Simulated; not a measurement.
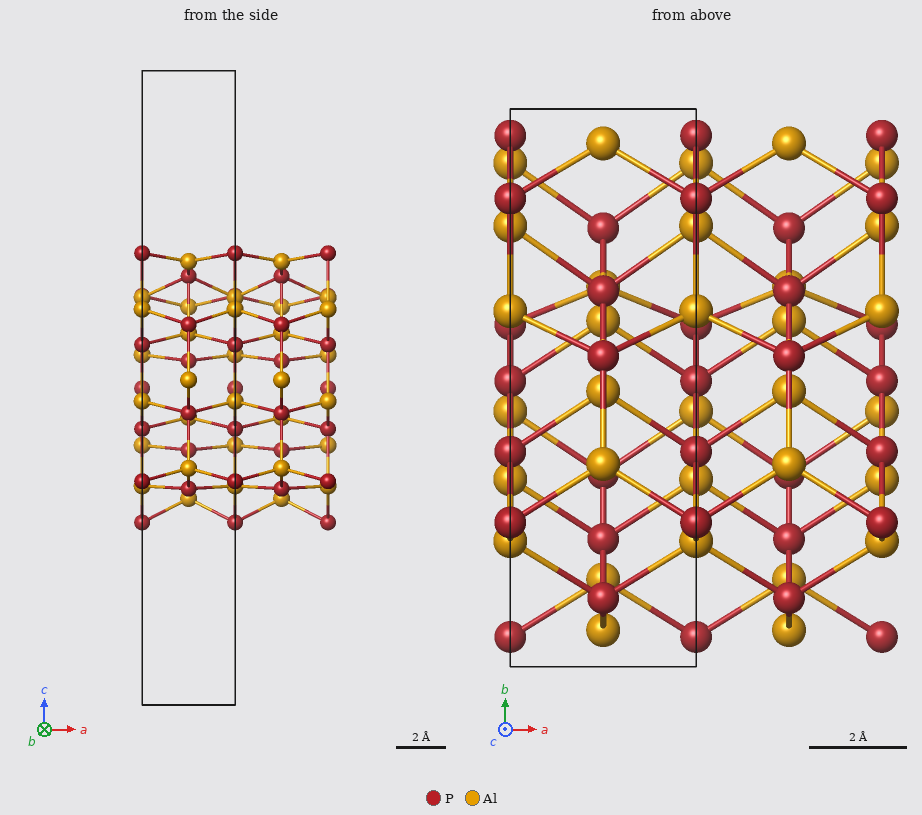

A ball-and-stick picture of a periodic slab, seen from the side and from above. The surface normal points up in side views; the box is the simulation cell. 2×1 cells are drawn in the plane, with atoms at the edges repeated.

The cell holds 13 Al, 13 P. The slab was cut from bulk AlP (F-43m).

> How thick is it?

About 11 Å from the lowest to the highest atom, with about 15 Å of vacuum to the next image.

> Which crystal face is exposed?

(2 2 1).

Calculation details: DFT PBEsol, scalar-relativistic, plane waves, PAW; plane-wave cutoff 420 eV, Brillouin-zone sampling on a 7×3×1 mesh, Gaussian smearing of 0.05 eV, no spin polarisation.

> What work functions does the calculation give?

4.13 eV at the top and 5.84 eV at the bottom.

The cell started as a structure based on an entry of the Crystallography Open Database, from which, or from its relaxed cell, a slab was cut. The atoms were relaxed in a fixed cell with DFT PBEsol, scalar-relativistic, plane waves, PAW.

Timing: the PBEsol relaxation behind this (26 atoms in its input) needed 6.8 min (wall time) on 4 threads of Intel Xeon 6975P-C (Granite Rapids), with a peak memory of 2.3 GiB. The host was shared, so the time is rough. The program was a development build.
